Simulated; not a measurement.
The coordinates of a crystal:

```yaml
crystal:
  lattice:
    - [4.59788, 0.00000, 0.00000]
    - [0.00000, 4.59788, 0.00000]
    - [0.00000, 0.00000, 6.50239]
  atoms:
    - { symbol: Bi, position: [0.00000, 0.00000, 0.00000] }
    - { symbol: Te, position: [0.50000, 0.50000, 0.03460] }
    - { symbol: Bi, position: [0.50000, 0.50000, 0.50000] }
    - { symbol: Te, position: [0.00000, 0.00000, 0.53460] }
```

> What would you see if this were drawn?

The solid is BiTe. Its lattice is body-centred tetragonal, its space group I4mm (No. 107). With Z = 2, the cell contains 2 Bi, 2 Te. Bi is coordinated by six Te in a distorted octahedral arrangement at 3.03 to 3.48 Å. The neighbours of Te are six Bi in a distorted octahedral arrangement at 3.03 to 3.48 Å. The bonds build a three-dimensional framework.

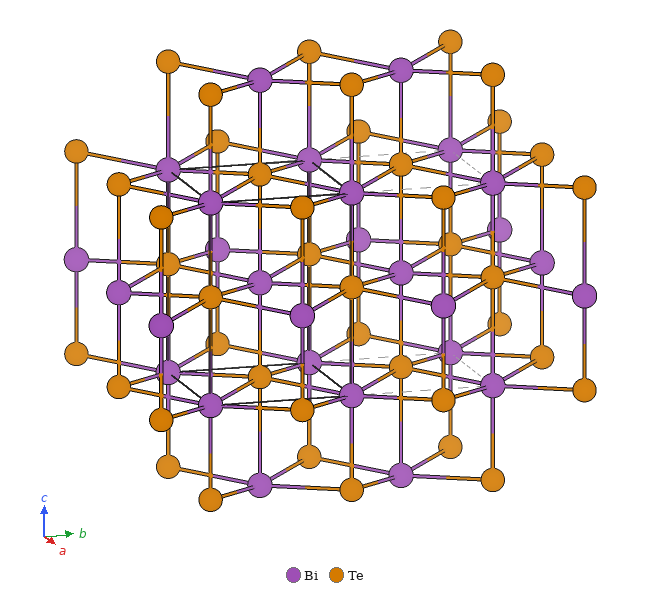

Ball-and-stick representation of a periodic structure, projected slightly off an axis. The solid box is one conventional unit cell, and 1×2×1 cells are shown. Outside the box, the atoms bonded to those within are drawn.

The model was built from a structure as deposited in the Crystallography Open Database. The cell was then strained or its atoms displaced on purpose. It went into a calculation with the program.

The PBE single point behind this (2 atoms in its input) took 60 s of wall time on 2 threads of Intel Xeon at 2.5 GHz (Skylake/Cascade Lake), with a peak memory of 0.74 GiB. The command was `dft run input.yaml --threads 2 --pin off --max-ram 5120MiB --backend cpu --events-out ev --progress --plain --runs-dir out`. The host was shared, so the time is rough. The program was a development build.
